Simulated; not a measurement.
Input file:

```
crystal:
  lattice:
    - [1.6803268679, 0.9701371695, 8.713405462]
    - [-1.6803268679, 0.9701371695, 8.713405462]
    - [0.0, -1.940274339, 8.713405462]
  atoms:
    - { symbol: Zn, position: [0.218382, 0.218382, 0.218382] }
    - { symbol: In, position: [0.002768, 0.002768, 0.002768] }
    - { symbol: Ga, position: [0.787034, 0.787034, 0.787034] }
    - { symbol: O, position: [0.295143, 0.295143, 0.295143] }
    - { symbol: O, position: [0.711358, 0.711358, 0.711358] }
    - { symbol: O, position: [0.121717, 0.121717, 0.121717] }
    - { symbol: O, position: [0.863599, 0.863599, 0.863599] }
basis:
  ecutwfc: 420
kpoints:
  mp_grid: { grid: [12, 12, 12] }
hamiltonian:
  xc: pbe
scf:
  occupations: { method: gaussian, width: 0.02 }
output:
  forces: true
  stress: true
  eigenvalues: true
  write_density: true
  write_potential: true
  elf: true
  volumetric_format: npy
relax:
  adjacent_minimum: "off"
  f_tol: 0.005
  max_steps: 80
  cell: { stress_tol: 0.05 }
```

Command:

```sh
dft run input.yaml --threads 2 --pin off --max-ram 5120MiB --backend cpu --events-out ev --progress --plain --runs-dir out
```

Below, planes, directions and counts refer to the conventional cell (a = 3.36 Å, b = 3.36 Å, c = 26.11 Å, α = 90.00°, β = 90.00°, γ = 120.00°).

The fields are those of the run's last geometry, not of the input's.

Space group R3m; a structure from a database of computed crystals, not necessarily the ambient phase.

Theory: DFT PBE, scalar-relativistic, plane waves, PAW.

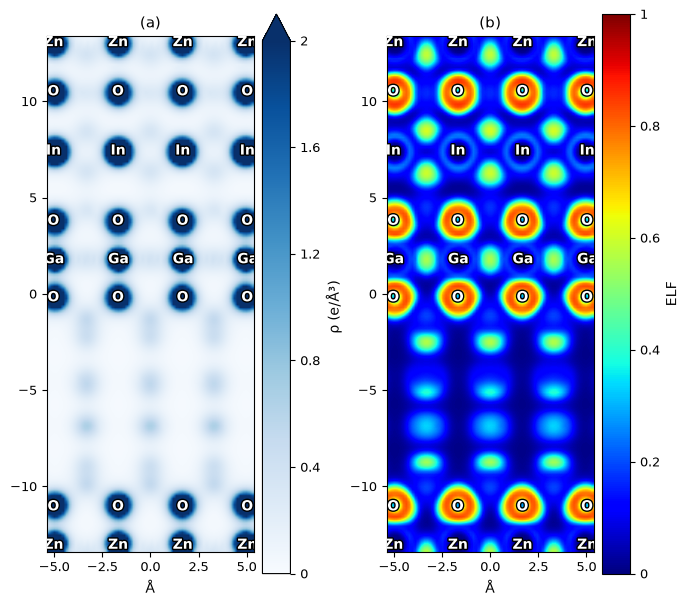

ZnInGaO₄. (a) valence charge density (pseudo); (b) electron localisation function on the (100) plane of the conventional cell.

Core electrons are frozen (PAW), and the valence fields are smoothed inside the atomic spheres.

Interpret the plot.

The section cuts through Zn, In, Ga and O sites.
Zn–O (2.00 Å): the density is about 0.56 e/Å³ at the midpoint; the ELF peaks at about 0.85 in the valence shell of O, 0.6 Å from its nucleus, and is about 0.25 at the midpoint; no localised pair shows between them.
Ga–O (1.98 Å): ρ at the midpoint is about 0.63 e/Å³; the ELF peaks at about 0.85 in the valence shell of O, 0.6 Å from its nucleus, and is about 0.35 at the midpoint.
Between the atoms the lowest density in this plane is 0.02 e/Å³.
The ELF also peaks beside O, away from the bonds: lone-pair regions.

A run of the PBE cell relaxation behind this (7 atoms in its input) took 5.5 min of wall time on 2 threads of Intel Xeon at 2.7 GHz, with a peak memory of 0.8 GiB. The host was shared, and the program was a development build.
